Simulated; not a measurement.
Here is a crystal structure:

```
W Se
1.0
     3.27059    0.00000    0.00000
    -1.63529    2.83241    0.00000
     0.00000    0.00000   24.70337
W Se
2 4
Direct
  0.66667 0.33333 0.63381
  0.33333 0.66667 0.36619
  0.33333 0.66667 0.70151
  0.66667 0.33333 0.43398
  0.33333 0.66667 0.56602
  0.66667 0.33333 0.29849
```

> Give a crystallographic description of this input.

The solid is WSe$_{2}$. Cell content 2 W, 4 Se; Z = 2. Each W has six Se in a trigonal prismatic arrangement at 2.52 Å. Se is linked to three W in a trigonal pyramidal arrangement at 2.52 Å. Some metal-metal contacts may not be counted. The contacts within bonding distance build WSe2 layers parallel to (001).

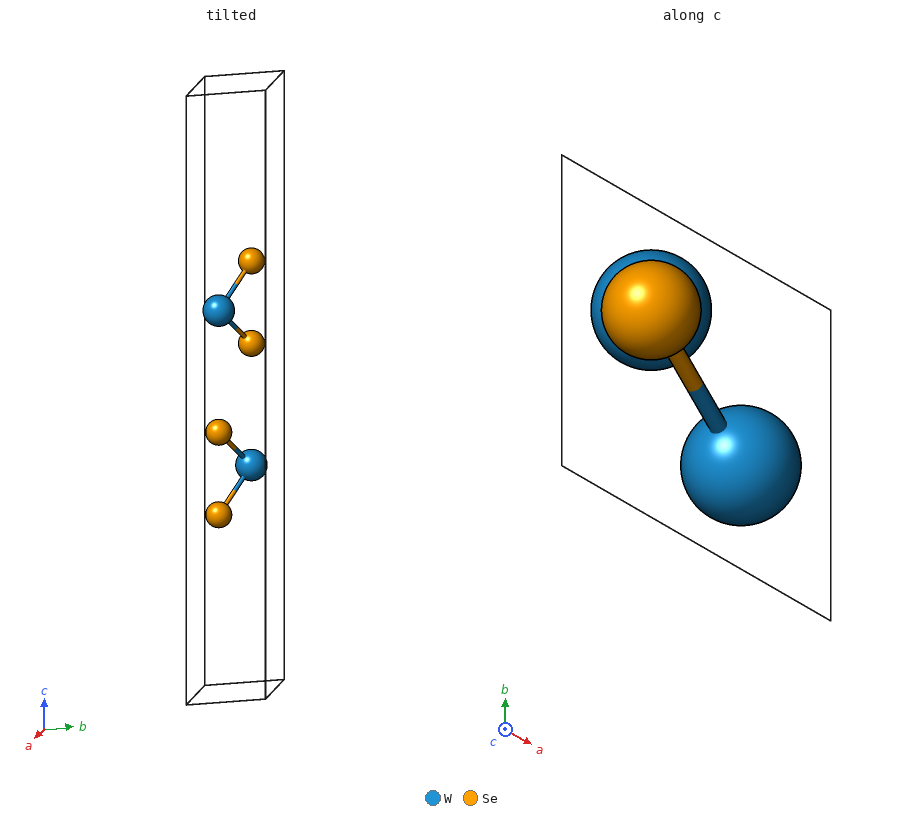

The crystal in a ball-and-stick representation, seen slightly off an axis and along the c axis. One simulation cell is framed, with atoms on its boundary repeated. Colours: tungsten blue, selenium orange.

The initial geometry was a structure listed in the Materials Project. It was relaxed at fixed volume with DFT PBEsol, scalar-relativistic, plane waves, PAW.

The PBEsol fixed-volume relaxation behind this (6 atoms in its input) took 89 s of wall time on 2 threads of Arm Neoverse V2, with a peak memory of 0.74 GiB. Launch command: `dft run input.yaml --threads 2 --pin off --max-ram 5120MiB --backend cpu --events-out ev --progress --plain --runs-dir out`. The host was shared, so the time is rough. The program was a development build.
